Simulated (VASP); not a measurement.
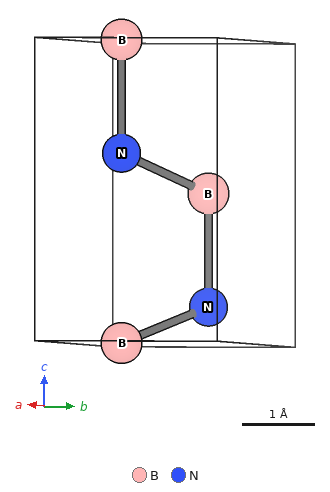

Fig. 1: The input geometry (ball-and-stick view of the cell of the calculation, seen at an oblique angle). Near neighbours in the crystal (not all of them lie inside the picture): B has 4 N at 1.57 to 1.58 Å; N has 4 B at 1.57 to 1.58 Å.

**Run report: BN, geometry relaxation (part 1 of 2)**

BN (4 atoms in the cell), computed with Kohn-Sham DFT of a periodic cell, PBE, VASP PAW PBE potentials, recommended, no spin polarisation (VASP 6.6.1).

The structure derives from a Materials Project entry.

### OSZICAR
```
N       E                     dE             d eps       ncg     rms          rms(c)
DAV:   1     0.602846147950E+02    0.60285E+02   -0.96432E+03  1824   0.146E+03
DAV:   2    -0.338943647051E+02   -0.94179E+02   -0.87671E+02  2656   0.311E+02
DAV:   3    -0.367360277745E+02   -0.28417E+01   -0.28293E+01  2424   0.527E+01
DAV:   4    -0.367526226396E+02   -0.16595E-01   -0.16579E-01  2284   0.420E+00
DAV:   5    -0.367528204355E+02   -0.19780E-03   -0.19774E-03  2384   0.432E-01    0.938E+00
DAV:   6    -0.350036872816E+02    0.17491E+01   -0.47905E+00  2320   0.191E+01    0.447E+00
DAV:   7    -0.348696364123E+02    0.13405E+00   -0.22625E-01  2164   0.515E+00    0.269E+00
DAV:   8    -0.348406872693E+02    0.28949E-01   -0.74342E-02  2060   0.257E+00    0.236E-01
DAV:   9    -0.348396115675E+02    0.10757E-02   -0.25653E-03  2376   0.593E-01    0.123E-01
DAV:  10    -0.348398705195E+02   -0.25895E-03   -0.40932E-04  2136   0.203E-01    0.278E-02
DAV:  11    -0.348398746528E+02   -0.41333E-05   -0.72241E-05  2332   0.768E-02    0.136E-02
DAV:  12    -0.348398757276E+02   -0.10748E-05   -0.88435E-06  2320   0.297E-02    0.244E-03
DAV:  13    -0.348398758868E+02   -0.15922E-06   -0.15986E-07  1684   0.500E-03    0.547E-04
DAV:  14    -0.348398758906E+02   -0.38301E-08   -0.14679E-08  1396   0.145E-03
   1 F= -.34839876E+02 E0= -.34839876E+02  d E =-.348399E+02
       N       E                     dE             d eps       ncg     rms          rms(c)
DAV:   1    -0.348399513769E+02   -0.75490E-04   -0.74364E-03  1980   0.870E-01    0.480E-02
DAV:   2    -0.348399088858E+02    0.42491E-04   -0.81954E-05  2348   0.942E-02    0.269E-02
DAV:   3    -0.348398888314E+02    0.20054E-04   -0.31799E-05  2212   0.553E-02    0.397E-03
DAV:   4    -0.348398886998E+02    0.13159E-06   -0.30683E-06  2244   0.187E-02    0.142E-03
DAV:   5    -0.348398887022E+02   -0.23664E-08   -0.90318E-08  1476   0.321E-03
   2 F= -.34839889E+02 E0= -.34839889E+02  d E =-.128115E-04
       N       E                     dE             d eps       ncg     rms          rms(c)
DAV:   1    -0.348399300292E+02   -0.41329E-04   -0.15231E-03  1964   0.394E-01    0.218E-02
DAV:   2    -0.348399211603E+02    0.88689E-05   -0.16850E-05  2360   0.427E-02    0.122E-02
DAV:   3    -0.348399169239E+02    0.42364E-05   -0.65118E-06  2224   0.250E-02    0.183E-03
DAV:   4    -0.348399168828E+02    0.41151E-07   -0.63979E-07  2176   0.850E-03
   3 F= -.34839917E+02 E0= -.34839917E+02  d E =-.409921E-04
```

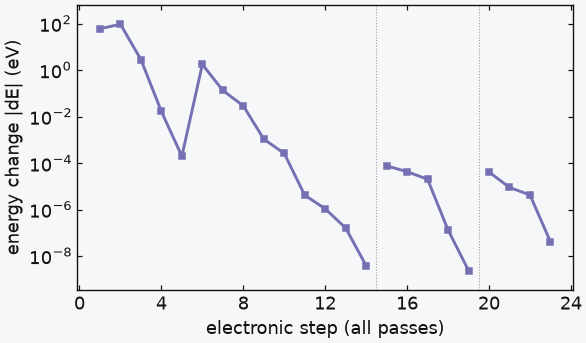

Fig. 2: Convergence of the self-consistent field: energy change |dE| against the electronic step. Each stretch between dotted lines is the SCF of one geometry step of a relaxation. The 3 ionic steps take 4 to 14 electronic steps each. The density is held fixed in the first few steps, and dE rises again when its update begins.

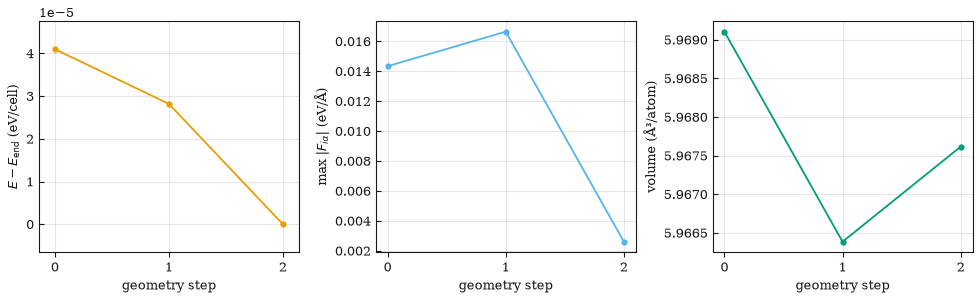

Fig. 3: Progress of the relaxation, step by step (steps are counted from 0). Over 2 geometry steps the energy falls by next to nothing (0.0 meV per cell of the calculation). The largest force component goes from 0.014 to 0.0026 eV/Å. No atom moves by more than 0.005 Å relative to the cell. The space group stays P6_3mc (No. 186). (Atoms are counted from 1 in the order of the input.)

### Parts of OUTCAR
```
SYSTEM = BN
   PREC = Accurate
   ENCUT = 600
   EDIFF = 1E-7
   ISMEAR = 0
   LREAL = .FALSE.
   LASPH = .TRUE.
   NELM = 100
   ISIF = 3
   GGA = PE
   IBRION = 2
   NSW = 100
   EDIFFG = -0.005

 ion  position               nearest neighbor table
   1  0.667  0.333  1.000-   4 1.57   4 1.57   4 1.57   3 1.58
   2  0.333  0.667  0.500-   3 1.57   3 1.57   3 1.57   4 1.58
   3  0.667  0.333  0.625-   2 1.57   2 1.57   2 1.57   1 1.58
   4  0.333  0.667  0.125-   1 1.57   1 1.57   1 1.57   2 1.58

  LATTYP: Found a hexagonal cell.
 ALAT       =     2.5539396017
 C/A-ratio  =     1.6550332659

  Lattice vectors:

 A1 = (   2.5539396017,   0.0000000000,   0.0000000000)
 A2 = (  -1.2769698009,   2.2117765748,   0.0000000000)
 A3 = (   0.0000000000,   0.0000000000,   4.2268550000)

Analysis of symmetry for initial positions (statically):
=====================================================================
 Subroutine PRICEL returns:
 Original cell was already a primitive cell.

 Routine SETGRP: Setting up the symmetry group for a
 hexagonal supercell.

 Subroutine GETGRP returns: Found 12 space group operations
 (whereof  6 operations were pure point group operations)
 out of a pool of 24 trial point group operations.

The static configuration has the point symmetry C_3v.
 The point group associated with its full space group is C_6v.

Analysis of symmetry for dynamics (positions and initial velocities):
=====================================================================
 Subroutine PRICEL returns:
 Original cell was already a primitive cell.

 Routine SETGRP: Setting up the symmetry group for a
 hexagonal supercell.

 Subroutine GETGRP returns: Found 12 space group operations
 (whereof  6 operations were pure point group operations)
 out of a pool of 24 trial point group operations.

The dynamic configuration has the point symmetry C_3v.
 The point group associated with its full space group is C_6v.

 Subroutine INISYM returns: Found 12 space group operations
 (whereof  6 operations are pure point group operations),
 and found     1 'primitive' translations

----------------------------------------------------------------------------------------

                                     Primitive cell

  volume of cell :      23.8764

  direct lattice vectors                    reciprocal lattice vectors
     2.553939602  0.000000000  0.000000000     0.391551938  0.226062617  0.000000000
    -1.276969801  2.211776575  0.000000000     0.000000000  0.452125233  0.000000000
     0.000000000  0.000000000  4.226855000     0.000000000  0.000000000  0.236582518

  length of vectors
     2.553939602  2.553939602  4.226855000     0.452125233  0.452125233  0.236582518

  position of ions in fractional coordinates (direct lattice)
     0.666666670  0.333333330  0.999724000
     0.333333330  0.666666670  0.499724000
     0.666666670  0.333333330  0.625276000
     0.333333330  0.666666670  0.125276000

  ion indices of the primitive-cell ions
   primitive index   ion index
                 1           1
                 2           2
                 3           3
                 4           4

----------------------------------------------------------------------------------------

 KPOINTS: Automatic mesh

Automatic generation of k-mesh.
 Grid dimensions read from file:
 generate k-points for:   12   12    6

 Generating k-lattice:

  Cartesian coordinates                     Fractional coordinates (reciprocal lattice)
     0.032629328  0.018838551  0.000000000     0.083333333  0.000000000  0.000000000
     0.000000000  0.037677103  0.000000000     0.000000000  0.083333333  0.000000000
     0.000000000  0.000000000  0.039430420     0.000000000  0.000000000  0.166666667

  Length of vectors
     0.037677103  0.037677103  0.039430420

  Shift w.r.t. Gamma in fractional coordinates (k-lattice)
     0.000000000  0.000000000  0.000000000

 Subroutine IBZKPT returns following result:
 ===========================================

 Found     76 irreducible k-points:

 Following reciprocal coordinates:
            Coordinates               Weight
  0.000000  0.000000  0.000000      1.000000
  0.083333  0.000000  0.000000      6.000000
  0.166667  0.000000  0.000000      6.000000
  0.250000  0.000000  0.000000      6.000000
  0.333333  0.000000  0.000000      6.000000
  0.416667  0.000000  0.000000      6.000000
  0.500000  0.000000  0.000000      3.000000
  0.083333  0.083333  0.000000      6.000000
  0.166667  0.083333  0.000000     12.000000
  0.250000  0.083333  0.000000     12.000000
  0.333333  0.083333  0.000000     12.000000
  0.416667  0.083333  0.000000     12.000000
  0.166667  0.166667  0.000000      6.000000
  0.250000  0.166667  0.000000     12.000000
  0.333333  0.166667  0.000000     12.000000
  0.416667  0.166667  0.000000      6.000000
  0.250000  0.250000  0.000000      6.000000
  0.333333  0.250000  0.000000     12.000000
  0.333333  0.333333  0.000000      2.000000
  0.000000  0.000000  0.166667      2.000000
  0.083333  0.000000  0.166667     12.000000
  0.166667  0.000000  0.166667     12.000000
  0.250000  0.000000  0.166667     12.000000
  0.333333  0.000000  0.166667     12.000000
 [... further k-points ...]
   k-points           NKPTS =     76   k-points in BZ     NKDIM =     76   number of bands    NBANDS=     12
   number of dos      NEDOS =    301   number of ions     NIONS =      4
   total plane-waves  NPLWV =  14400
   dimension x,y,z NGX =    20 NGY =   20 NGZ =   36
   dimension x,y,z NGXF=    40 NGYF=   40 NGZF=   72
   ions per type =               2   2
   NGX,Y,Z   is equivalent  to a cutoff of  13.02, 13.02, 14.16 a.u.
   NGXF,Y,Z  is equivalent  to a cutoff of  26.04, 26.04, 28.32 a.u.
 SYSTEM =  BN
   PREC   = accura    normal or accurate (medium, high low for compatibility)
   ISTART =      0    job   : 0-new  1-cont  2-samecut
   ICHARG =      2    charge: 1-file 2-atom 10-const
   ISPIN  =      1    spin polarized calculation?
   LNONCOLLINEAR =      F non collinear calculations
   LSORBIT =      F    spin-orbit coupling
   LASPH  =      T    aspherical Exc in radial PAW
   ENCUT  =  600.0 eV  44.10 Ry    6.64 a.u.   5.10  5.10  8.44*2*pi/ulx,y,z
   NELM   =    100;   NELMIN=  2; NELMDL= -5     # of ELM steps
   EDIFF  = 0.1E-06   stopping-criterion for ELM
   LREAL  =      F    real-space projection
   EDIFFG = -.5E-02   stopping-criterion for IOM
   NSW    =    100    number of steps for IOM
   IBRION =      2    ionic relax: 0-MD 1-quasi-New 2-CG
   NFREE  =      1    steps in history (QN), initial steepest desc. (CG)
   ISIF   =      3    stress and relaxation
   ISYM   =      2    0-nonsym 1-usesym 2-fastsym
   POTIM  = 0.5000    time-step for ionic-motion
   TEBEG  =    0.0;   TEEND  =   0.0 temperature during run
   PSTRESS=    0.0 pullay stress
   NELECT =      16.0000    total number of electrons
   NUPDOWN=      -1.0000    fix difference up-down
   EMIN   =  10.00;   EMAX   =-10.00  energy-range for DOS
   EFERMI =   0.00;   METHOD = LEGACY
   ISMEAR =     0;   SIGMA  =   0.02  broadening in eV -4-tet -1-fermi 0-gaus
   EFERMI_NEDOS =   21; number of points for ismear=-14 and -15
   IALGO  =     38    algorithm
   IMIX   =      4    mixing-type and parameters
     AMIX     =   0.40;   BMIX     =  1.00
     AMIX_MAG =   1.60;   BMIX_MAG =  1.00
  volume/ion in A,a.u.               =       5.97        40.28
  Fermi-wavevector in a.u.,A,eV,Ry     =   1.432600  2.707222 27.923836  2.052344
  Thomas-Fermi vector in A             =   2.552210
   LORBIT       =      0    0 simple, 1 ext, 2 COOP (PROOUT), +10 PAW based schemes
   GGA     = PE    functional components
   LHFCALC =     F    Hartree Fock is set to
   AEXX    =    0.0000 exact exchange contribution
   IVDW    =     0    specifies the selected vdW correction
   LEPSILON=     F    determine dielectric tensor
   LRPA    =     F    only Hartree local field effects (RPA)
 conjugate gradient relaxation of ions
 non-spin polarized calculation
 Gauss-broadening in eV      SIGMA  =   0.02
  energy-cutoff  :      600.00
  volume of cell :       23.88
 maximum number of plane-waves:       807
   NGX = 11   NGY = 11   NGZ = 17

--------------------------------------- Ionic step        1  -------------------------------------------

 number of electron      16.0000003 magnetization

 Free energy of the ion-electron system (eV)
  ---------------------------------------------------
  ext. energy  EPLUGINS =         0.00000000
  ---------------------------------------------------
  free energy    TOTEN  =       -34.83987589 eV

  energy without entropy =      -34.83987589  energy(sigma->0) =      -34.83987589

------------------------ aborting loop because EDIFF is reached ----------------------------------------
```

Time and hardware: the PBE cell relaxation behind this (4 atoms in its input) took 17 s (wall time) on one MPI rank of Intel Xeon 6975P-C (Granite Rapids). Launch command: `mpirun -np 1 vasp_std > vasp.out`. The host was shared with other jobs.
